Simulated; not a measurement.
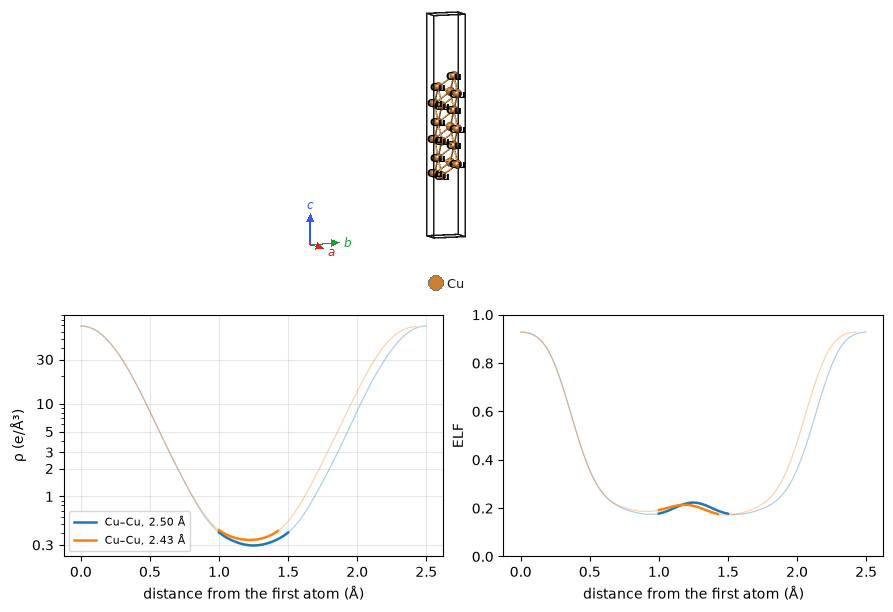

Figure 1: Cu (slab). Valence charge density (pseudo) and electron localisation function along straight lines between neighbouring atoms. Thin, pale parts lie inside the atomic spheres. The structure is drawn too.

Computed without spin polarisation.

These are results of DFT PBEsol, scalar-relativistic, plane waves, PAW, not measurements.

The density is the valence pseudo-density of a PAW calculation; it isn't the true density close to the nuclei.

**Compare the contacts.**

Cu–Cu (2.50 Å): the density is about 0.3 e/Å³ at the midpoint; the ELF is about 0.20 at the midpoint; no localised pair shows between them.
Cu–Cu (2.43 Å): the density is about 0.34 e/Å³ at the midpoint; the ELF is about 0.20 at the midpoint; no localised pair shows between them.

Cost: the PBEsol relaxation behind this (12 atoms in its input) took 19 min on 2 threads of Intel Xeon at 2.5 GHz (Skylake/Cascade Lake), with a peak memory of 1.4 GiB. The host was shared, so the time is rough. The program was a development build.
